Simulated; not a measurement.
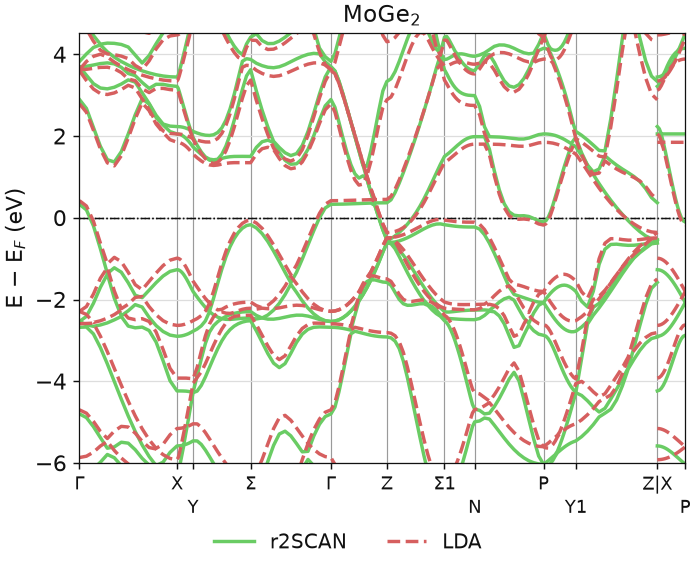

Band structures of MoGe2, space group I4/mmm (No. 139), 3 atoms in the primitive cell (a = 3.320 Å, c = 8.186 Å (tetragonal axes)), by two methods on the same cell. Each is counted from its own Fermi level.

### What changes from one method to the other?

Both give a metal. Levels within 1 eV of the Fermi level in either run differ by 0.11 eV on average and by 0.28 eV at most (at X). Filled levels 1 to 5 eV under it lie 0.23 eV deeper on average in r2SCAN than in LDA.

Settings. r2SCAN: built-in PAW, no spin polarisation, no spin-orbit coupling, 6×6×6 k mesh, 500 eV cutoff, Fermi-Dirac smearing of 0.05 eV. LDA: built-in PAW, no spin polarisation, no spin-orbit coupling, 11×11×11 k mesh, 420 eV cutoff, Fermi-Dirac smearing of 0.05 eV.

In reduced coordinates of the cell that was run, X is (−0.5, 0.5, 0), Y is (−0.5, 0.5, −0.082), Σ is (−0.291, 0.291, −0.291), Z is (0.5, 0.5, −0.5), Σ1 is (0.291, 0.709, −0.709), N is (0, 0.5, −0.5), P is (−0.25, 0.75, −0.25) and Y1 is (0.082, 0.918, −0.5). Bands are joined in order of energy. The cell is at −6 GPa in LDA and 0 GPa in r2SCAN. The PAW data sets were made with another functional. The cell comes from a database of computed structures, and whether it is the stable form of this composition wasn't checked. LDA: the k mesh is thin for a metal, so its Fermi level is uncertain. r2SCAN: the k mesh is coarse, so the values aren't converged.

Wall times with 3 atoms in the input: r2SCAN band structure, 6.2 s; LDA band structure, 7.8 s. They ran on 2 threads of Arm Neoverse V1. Launch command: `dft run input.yaml --threads 2 --pin off --max-ram 5632MiB --backend cpu --events-out ev --progress --plain --runs-dir out`. The times give a sense of scale, and aren't a controlled comparison. The hosts were shared, and the program was a development build.
